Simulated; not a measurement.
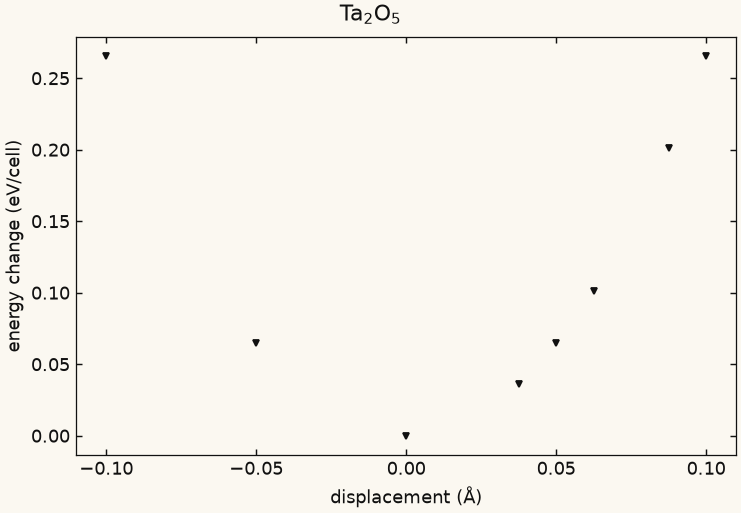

The plot gives the computed energy change against displacement for Ta₂O₅, space group I4/mmm (No. 139).

Structure:
```
CELL_PARAMETERS angstrom
-2.62037 2.62037 4.79144
2.62037 -2.62037 4.79144
2.62037 2.62037 -4.79144
ATOMIC_POSITIONS crystal
Ta 0.19664 0.19664 0.00000
Ta 0.80336 0.80336 0.00000
O 0.00000 0.00000 0.00000
O 0.50000 0.00000 0.00000
O 0.00000 0.50000 0.00000
O 0.00000 0.00000 0.50000
O 0.50000 0.50000 0.50000
```

How it was computed, with an electronic-structure code: all atoms of one element of a crystal moved along a line, all else fixed, by plane-wave density functional theory with PAW datasets, free energies less that of the undisturbed cell; scalar-relativistic. Level: PBEsol, no spin polarisation.

- wave cutoff: 420 eV
- k mesh: 8×8×8
- occupations: Gaussian
- smearing width: 0.05 eV
- k shift: (0, 0, 0) (mesh steps)
- start: relaxed
- moved element: O
- direction: (0, 0, 1) (Cartesian unit vector)

The points at displacement −0.075, −0.025, 0.05 and 0.1 follow from computed ones by symmetry.

The points at displacement −0.0750 Å, −0.0250 Å, 0.0125 Å, 0.0250 Å and 0.0750 Å are left out of the plot. What values does the calculation give there?

```tsv
displacement (Å)	energy change (eV/cell)
-0.0750	0.1470
-0.0250	0.0160
0.0125	0.0040
0.0250	0.0160
0.0750	0.1470
```

Cost: 9 of the runs behind this (PBEsol single point; inputs of 7 atoms) took 3.9 to 20 s of wall time each (median 3.9 s), on 2 threads of AMD EPYC 9R45 (Zen 5) or Arm Neoverse N1. Launch command: `dft run input.yaml --threads 2 --pin off --max-ram 5120MiB --backend cpu --events-out ev --progress --plain --runs-dir out`. The hosts were shared, and the program was a development build.
